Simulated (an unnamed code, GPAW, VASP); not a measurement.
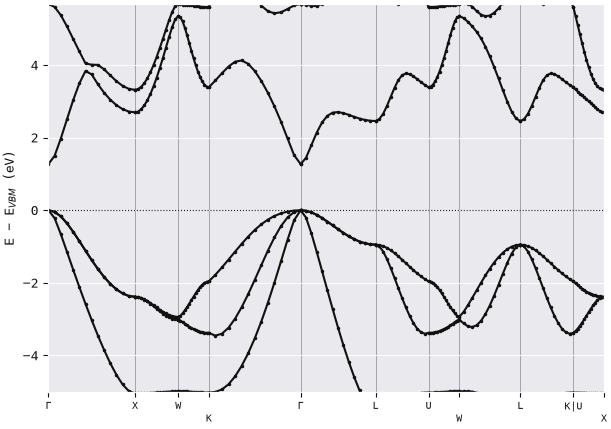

Band structure. Energies are counted from the top of the valence band.

Which of these calculations gave it?
A. wurtzite CdSe, space group P6_3mc, 4 atoms in the cell (a = 4.300 Å, c = 7.020 Å (hexagonal axes)); optPBE-vdW+SOC
B. MoPt, space group P-6m2, 2 atoms in the cell (a = 2.821 Å, c = 4.527 Å (hexagonal axes)); PBEsol
C. zincblende ZnSe, space group F-43m (No. 216), 2 atoms in the primitive cell (cubic a = 5.576 Å); LDA

C. A semiconductor. The gap along this path is 1.27 eV and direct: both edges lie at Γ. Three bands meet at the valence-band top at Γ: it is triply degenerate (spin aside). The top valence band spans 2.9 eV and the lowest conduction band 4.1 eV. A face-centred cubic lattice: the path Γ–X–W–K–Γ–L–U–W–L–K|U–X runs through the special points of its Brillouin zone.

VASP; LDA, VASP PAW LDA potentials, release 64 (Zn, Se), no spin polarisation, no spin-orbit coupling, 8×8×8 k mesh, 520 eV cutoff, Gaussian smearing of 0.02 eV.

Spin-orbit coupling is left out, which matters for Se. LDA, GGA and most meta-GGA functionals understate gaps.

How long it took:

- VASP: 43 s of wall time on 1 core of an Intel Xeon Platinum 8259CL (Skylake/Cascade Lake), started by `mpirun -np 1 vasp_std > vasp.out`.

The time is that of one run on a shared host, so it is rough.
